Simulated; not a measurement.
Ti2FeS4. A set of calculations on one system.

Space group C2/m; not relaxed (largest force 0.7 eV/Å); the calculation finds a residual pressure of about −5 GPa at this fixed cell; spin-polarised. Net moment 2.3 μB in the 7-atom cell of the calculation; other magnetic orders weren't tried.

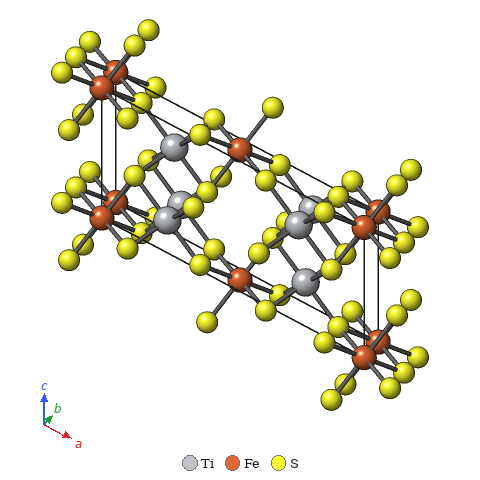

The conventional cell.

```
CELL_PARAMETERS angstrom
13.33959 0.00000 0.00000
0.00000 3.43700 0.00000
-2.64731 0.00000 5.33197
ATOMIC_POSITIONS crystal
Ti 0.25000 0.00000 0.25000
Ti 0.75000 0.50000 0.25000
Ti 0.25000 0.50000 0.75000
Ti 0.75000 0.00000 0.75000
Fe 0.00000 0.00000 0.00000
Fe 0.50000 0.50000 0.00000
S 0.37500 0.00000 0.04167
S 0.87500 0.50000 0.04167
S 0.12500 0.50000 0.95833
S 0.62500 0.00000 0.95833
S 0.37500 0.50000 0.54167
S 0.87500 0.00000 0.54167
S 0.12500 0.00000 0.45833
S 0.62500 0.50000 0.45833
```

Level of theory: DFT PBE, scalar-relativistic, plane waves, PAW.

Core electrons are frozen (PAW), so the maps are meaningful between the atoms, not at the nuclei.

Part 1: Bonding charge

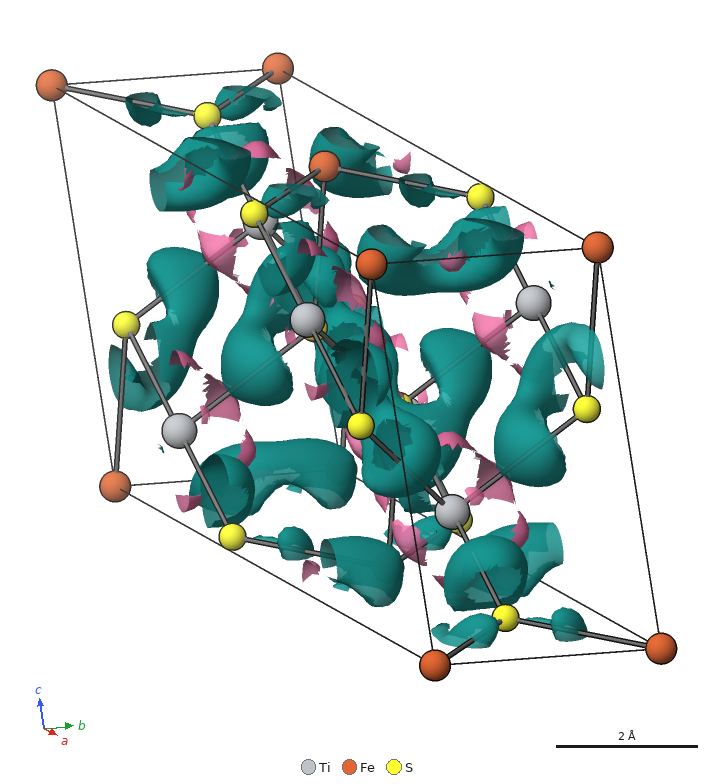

*Density of the crystal less the sum of free-atom densities: teal surfaces at +0.04 and pink ones at −0.04 e/Å³, in the conventional cell seen slightly off an axis (the regions close to the nuclei are left out). Cores are masked to 1.0 Å (Ti), 0.9 Å (Fe) and 0.7 Å (S).*

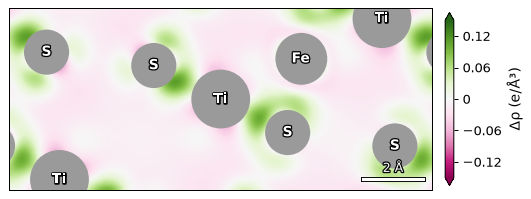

Also shown: a map on the (010) plane of the conventional cell, with grey discs over the atomic cores.

**Where does charge go when the atoms form this crystal?**

S–Ti (2.48 Å): Δρ is +0.08 e/Å³ at the midpoint.
- Fe–S (2.48 Å): Δρ is +0.03 e/Å³ at the midpoint.
- Fe–Ti (2.99 Å): Δρ is about zero at the midpoint.
- Ti–Ti (3.44 Å): Δρ is about zero at the midpoint (this contact isn't in the plane drawn).
- Over the whole cell, outside the masked cores, the largest gain, 0.11 e/Å³, lies 1.0 Å from a sulfur nucleus and 1.5 Å from a titanium one, and the largest loss lies at the edge of the masked cores of Ti and S.
- The rearranged charge, half the integral of |Δρ|, is about 0.18 e an atom.
- Bader charges: Ti +1.63, Fe +0.89 and S −1.08 to −0.99 e.

Part 2: States by energy

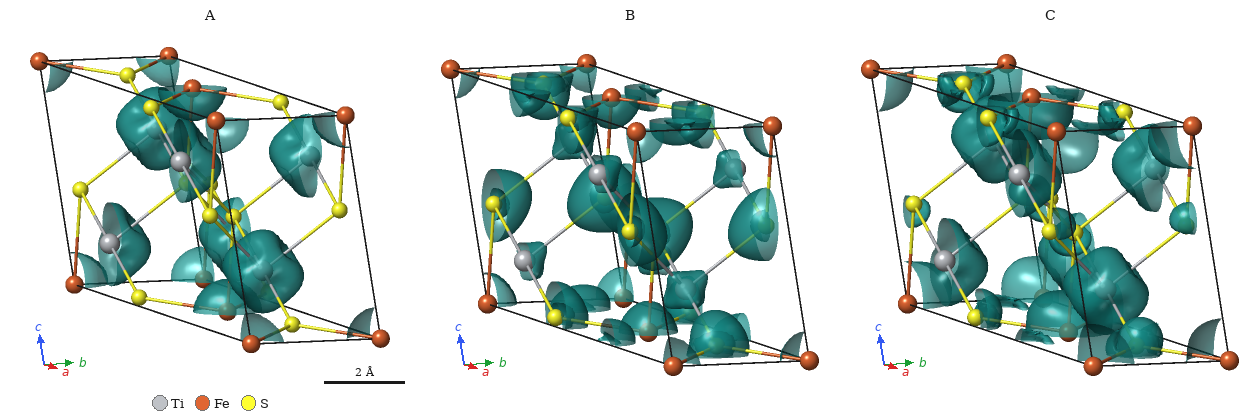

Ti2FeS4: densities of the states in three energy windows, as isosurfaces (each at a level of its own) in the conventional cell.

**The windows, about the Fermi level, are −4.6 to −2.3 eV, −1.2 to 0.0 eV and 0.0 to +1.2 eV. Which panel shows which?**

Panel A: 0.0 to +1.2 eV, the empty states just over the Fermi level, mainly Ti 3d (60 %), Fe 3d (25 %) and S 3p (10 %).
Panel B: −4.6 to −2.3 eV, the middle third of the occupied valence band, mainly S 3p (65 %), Ti 3d (15 %) and Fe 3d (15 %).
Panel C: −1.2 to 0.0 eV, the filled states just under the Fermi level, mainly Fe 3d (45 %), Ti 3d (35 %) and S 3p (20 %).
The characters are Löwdin shares on a minimal set of atomic orbitals.

Part 3: Moving an atom

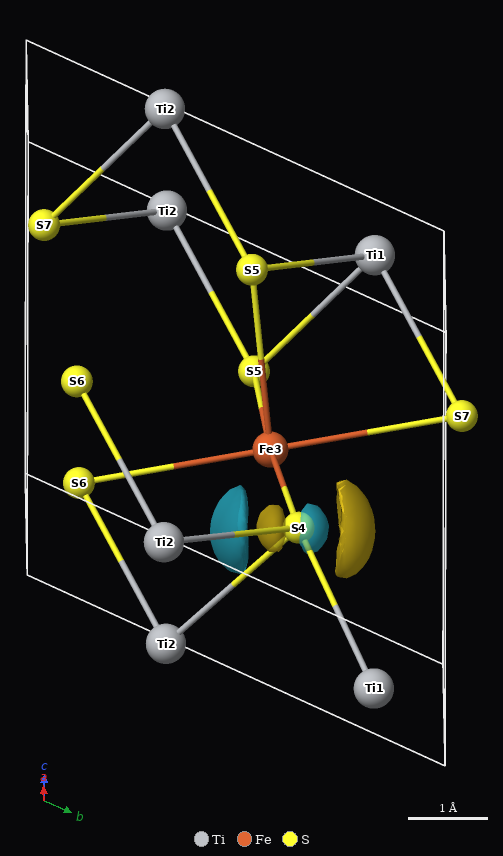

Ti2FeS4: one atom of the 7-atom cell (and its periodic copies) was moved a little. Density after less density before, yellow at +0.2 and cyan at −0.2 e/Å³, seen at an oblique angle; cell a = 3.44 Å, b = 5.95 Å, c = 6.89 Å, α = 115.51°, β = 104.45°, γ = 90.00°. The lobes lie largely inside the PAW sphere, where the density is a smoothed one.

Not relaxed before the move (largest force component 0.7 eV/Å).

**Which atom moved, and which way?**

S4 moved towards the yellow lobe, to the right in the picture. In the run the shift was 0.15 Å roughly along [0 2 1] in the axes of the cell drawn.

**What restoring force does the calculation give for this move?**

The force on it changes by 0.98 eV/Å along the move, against it: a stiffness of about 6.5 eV/Å² for this sublattice shift.

Part 4: Putting it together

Charge passes from Ti (Pauling electronegativity 1.54, the largest loss an atom) to S (2.58, the largest gain), the direction that the scale predicts; the Bader charges fall short of whole formal charges, as they usually do.

Run times: 87 s (base cell), 28 s (state densities) and 2.1 min (moved atom), on 2 threads of Arm Neoverse V2 (shared host).
